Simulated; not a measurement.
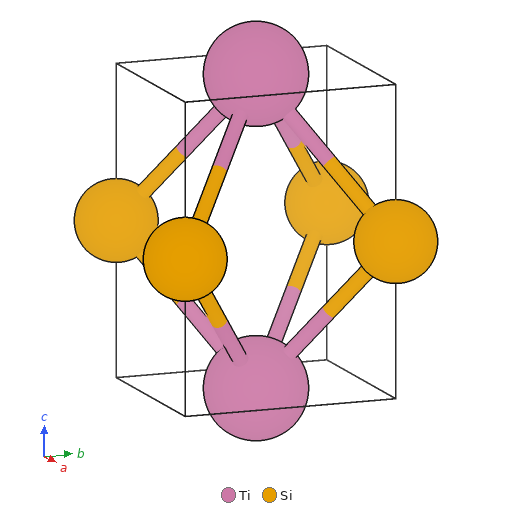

System: TiSi, space group Cmmm (No. 65). The picture shows the cell.

Structure:
```
CELL_PARAMETERS angstrom
1.81618 -2.11762 0.00000
1.81618 2.11762 0.00000
0.00000 0.00000 3.80393
ATOMIC_POSITIONS crystal
Ti 0.50000 0.50000 0.00000
Si 0.00000 0.00000 0.50000
```

How it was computed, with an electronic-structure code: one atom of a crystal moved over a plane, all else fixed, by plane-wave density functional theory with PAW datasets, free energies less that of the undisturbed cell. Level: PBEsol, no spin polarisation.

wave cutoff 420 eV; k mesh 18×18×12; occupations Gaussian; smearing width 0.15 eV; k shift (0, 0, 0) (mesh steps); start as given; moved atom 2; direction 1 (0, 1, 0) (Cartesian unit vector); direction 2 (0, 0, 1) (Cartesian unit vector).

Predict the map of the energy change over displacement d2 and displacement d1. The grid: displacement d2 −0.6, −0.3, 0, 0.3, 0.6 Å; displacement d1 −0.6, −0.3, 0, 0.3, 0.6 Å.

At the origin the energy is lower than all eight neighbouring grid points, so a minimum lies at or close to the given structure. The energy change is least, 0.00 eV/cell, at displacement d2 of 0 Å and displacement d1 of 0 Å, and largest, 2.77 eV/cell, at displacement d2 of −0.6 Å and displacement d1 of −0.6 Å (and at equivalent points). Near the origin the softest direction lies along displacement d1; the curvature across the valley is 7.0 times that along it.

Energy change (eV/cell); rows displacement d1 (Å), columns displacement d2 (Å):
```csv
,-0.6,-0.3,0,0.3,0.6
-0.6,2.77,0.89,0.34,0.89,2.77
-0.3,1.83,0.46,0.05,0.46,1.83
0,1.59,0.36,0.00,0.36,1.59
0.3,1.83,0.46,0.05,0.46,1.83
0.6,2.77,0.89,0.34,0.89,2.77
```

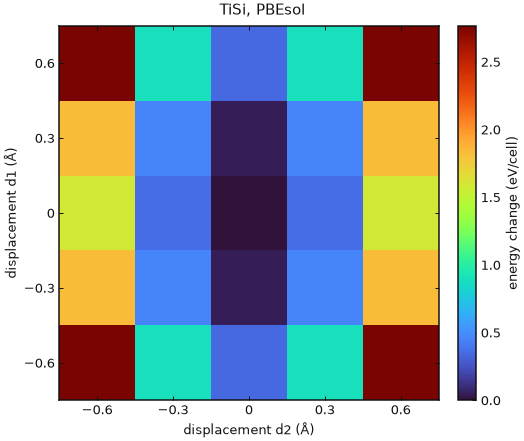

Caveats: reference crystal is not relaxed.

Time and hardware: 9 of the runs behind this (PBEsol single point; inputs of 2 atoms) needed 7.9 to 74 s of wall time each (median 61 s), on one thread of Intel Xeon 6975P-C (Granite Rapids) or Intel Xeon at 2.5 GHz (Skylake/Cascade Lake). Launch command: `dft run input.yaml --threads 1 --pin off --max-ram 2560MiB --backend cpu --events-out ev --progress --plain --runs-dir out`. The hosts were shared with other jobs. The program was a development build.
